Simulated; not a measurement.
# A series of single points on Al$_{2}$Cu

System: Al$_{2}$Cu (I4/mmm, 3 atoms in the cell).
Method: DFT PBEsol, scalar-relativistic, plane waves, PAW, no spin polarisation.

The 5 runs differ only in the geometry, by a strain of the cell at fixed fractional positions. Against run 3, the strain is εzz = η. The structure derives from a Materials Project entry.

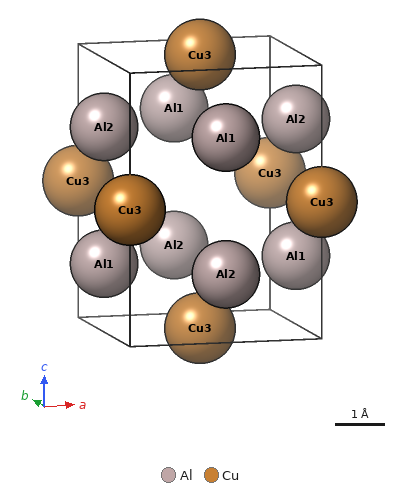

Figure 1. The structure of run 3 (spheres-only view of the cell 2 times as large as that of the calculation, set on its symmetry axes, seen slightly off an axis; atoms are numbered from 1 in the order of the input). An atom can appear more than once, as a periodic image.

## Input of run 3
```yaml
crystal:
  lattice:
    - [-2.05500102, 2.05500102, 2.8630136658]
    - [2.05500102, -2.05500102, 2.8630136658]
    - [2.05500102, 2.05500102, -2.8630136658]
  atoms:
    - { symbol: Al, position: [0.75, 0.25, 0.5] }
    - { symbol: Al, position: [0.25, 0.75, 0.5] }
    - { symbol: Cu, position: [0.5, 0.5, 0.0] }
basis:
  ecutwfc: 420
kpoints:
  mp_grid: { grid: [16, 16, 16] }
hamiltonian:
  xc: pbesol
scf:
  occupations: { method: gaussian, width: 0.15 }
output:
  forces: true
  stress: true
  eigenvalues: true
```

Command:
```bash
dft run input.yaml --threads 2 --pin off --max-ram 5120MiB --backend cpu --events-out ev --progress --plain --runs-dir out
```

Run 4 differs from it as follows:
```diff
-    - [-2.05500102, 2.05500102, 2.8630136658]
-    - [2.05500102, -2.05500102, 2.8630136658]
-    - [2.05500102, 2.05500102, -2.8630136658]
+    - [-2.05500102, 2.05500102, 2.9059588708]
+    - [2.05500102, -2.05500102, 2.9059588708]
+    - [2.05500102, 2.05500102, -2.9059588708]
```

## Results, with one run withheld

| run | strain parameter η (%) | free energy per atom, from the lowest run given (meV) | pressure (GPa) |
| --- | --- | --- | --- |
| 1 | −3.0000 | 3.27 | 0.20 |
| 2 | −1.5000 | 0.00 | −1.42 |
| 3 | 0.0000 | 0.90 | −2.89 |
| 4 | 1.5000 | ? | ? |
| 5 | 3.0000 | 13.48 | −5.42 |

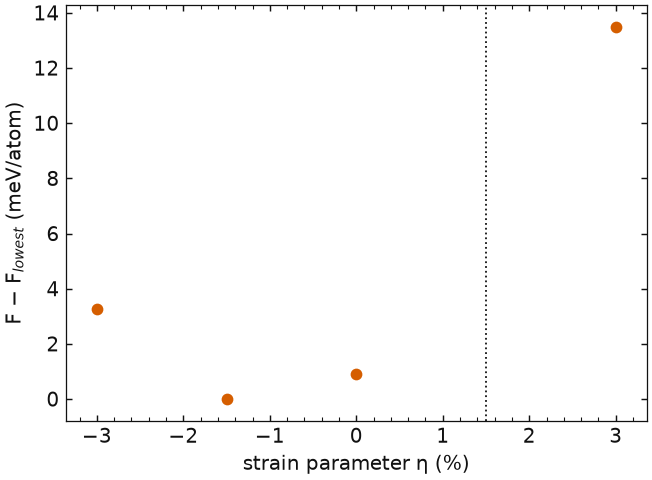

Figure 2. Free energy per atom of the runs given; the dotted line marks run 4.

Estimate the energy of run 4 from the others.

A quadratic polynomial in the coordinate, fitted to the 4 runs given, misses them by at most 0.13 meV per atom. With x = η + 0.3750, it reads F = 0.28161 + 1.0827 x + 0.83929 x² (meV per atom). At run 4 it gives 5.26 meV per atom, and the run itself gives 5.52. The fit has its minimum at η = −1.0200 %.

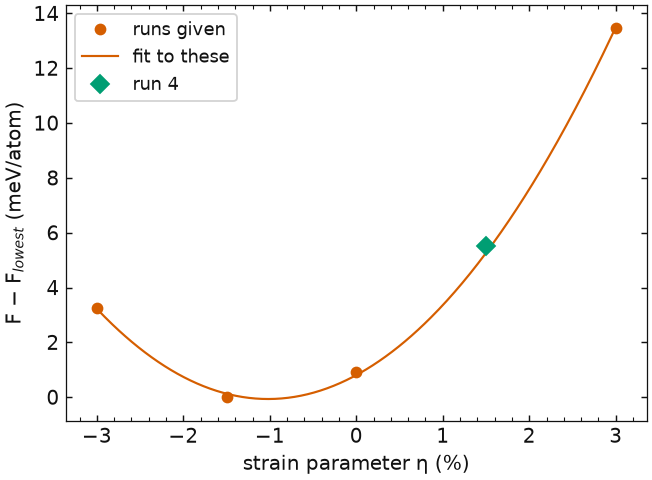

Figure 3. The fit and the withheld run.

## Output, shortened to warnings, some set-up lines, iterations and results (run 4)
```
Basis set: ecut = 420 eV, 941 PW (Γ), exchange–correlation on 60×60×60 points (8 copies of the dense FFT grid, shifted against one another)
Symmetry: 16 space group operations
k-points: 349 of 4096
Initial density: superposition of atomic densities (neutral atoms: chi_scale 0, normalization atom), corrected by the library's trained network
[...]
SCF iter   1: F=—  HF=-7638.393847 eV  |F-HF|=—  |Δ(HF+E_count)|=         —  Δρ=7.31e-3  dr2=1.47e-2  ethr=1.77e-3  ⟨swp⟩=5.1  Hψ=29509  notcnv=0
SCF iter   2: F=—  HF=-7638.391271 eV  |F-HF|=—  |Δ(HF+E_count)|=   2.58e-3  Δρ=1.22e-3  dr2=8.94e-4  ethr=5.88e-5  ⟨swp⟩=2.2  Hψ=11192  notcnv=0
SCF iter   3: F=—  HF=-7638.391250 eV  |F-HF|=—  |Δ(HF+E_count)|=   2.09e-5  Δρ=9.98e-4  dr2=5.72e-4  ethr=3.58e-6  ⟨swp⟩=2.3  Hψ=7519  notcnv=0
SCF iter   4: F=—  HF=-7638.391329 eV  |F-HF|=—  |Δ(HF+E_count)|=   7.91e-5  Δρ=3.85e-4  dr2=1.14e-4  ethr=2.29e-6  ⟨swp⟩=1.0  Hψ=5851  notcnv=0
SCF iter   5: F=—  HF=-7638.391346 eV  |F-HF|=—  |Δ(HF+E_count)|=   1.66e-5  Δρ=7.30e-5  dr2=4.37e-6  ethr=4.57e-7  ⟨swp⟩=1.3  Hψ=5980  notcnv=0
SCF iter   6: F=—  HF=-7638.391331 eV  |F-HF|=—  |Δ(HF+E_count)|=   1.50e-5  Δρ=3.02e-5  dr2=5.29e-7  ethr=1.75e-8  ⟨swp⟩=2.3  Hψ=8162  notcnv=0
SCF iter   7: F=-7638.391331 eV  HF=-7638.391331 eV  |F-HF|=1.82e-8  |Δ(HF+E_count)|=   1.31e-7  Δρ=3.43e-6  dr2=7.12e-9  ethr=4.00e-10  ⟨swp⟩=4.7  Hψ=20325  notcnv=0
SCF 1 converged in 7 iterations: F = -7638.391331 eV  dr2 = 7.12e-9
SCF converged after 7 iterations
Free energy (F): -7638.391331 eV
Harris-Foulkes:  -7638.391331 eV  (|F-HF|=1.82e-8)
Internal energy: -7638.381788 eV  (E = F + TS)
E sigma→0 (E₀):  -7638.386560 eV
Entropy (-TS):   -0.009542 eV (-3.181 meV/atom)
Fermi energy:    8.820840 eV
--- Per-component energies (eV) ---
  E_band       = -501.273823
  E_kinetic    = 344.971181
  E_local      = -5942.607964  (includes V_loc(G=0)·N_el)
  E_nonlocal   = 404.028257
  E_hartree    = 2655.912744
  E_xc         = -168.302044
  E_vxc        = -174.410453  (∫ρ·V_xc dr)
  E_paw        = -2529.341128  (= ΣΔE_a)
  E_vpaw       = -445.086291  (= ΣTr[D̂ρ^β])
  E_aug_tail   = 0.000226  (compensation charges beyond the density's cutoff)
  E_ewald      = -2403.287540
  E_core_change = 0.244480  (= ΣΔE_core)
  E_smearing   = -0.009542  (= −TS)
  E_closure    = -0.000000  (closes the sum)
  Σ components = -7638.391331   (vs F -7638.391331, Δ=0.00e0)
--- Forces (eV/Å), atoms counted from 1 ---
  atom   1  Al     0.00000000     0.00000000     0.00000000
  atom   2  Al    -0.00000000     0.00000000     0.00000000
  atom   3  Cu    -0.00000000     0.00000000     0.00000000
  max |Σ_I F_I| component: 1.39e-17 eV/Å
--- Stress (GPa, compression-positive) ---
       -4.220576       0.000000       0.000000
        0.000000      -4.220576      -0.000000
        0.000000      -0.000000      -4.212268
  P = ⅓ Tr σ = -4.2178 GPa (-42.178 kbar)
```

Timing: 5 timed runs behind this (PBEsol single point; inputs of 3 atoms) took 5.4 to 5.7 s of wall time each (median 5.5 s), on 2 threads of Arm Neoverse V2. The hosts were shared, and the program was a development build.
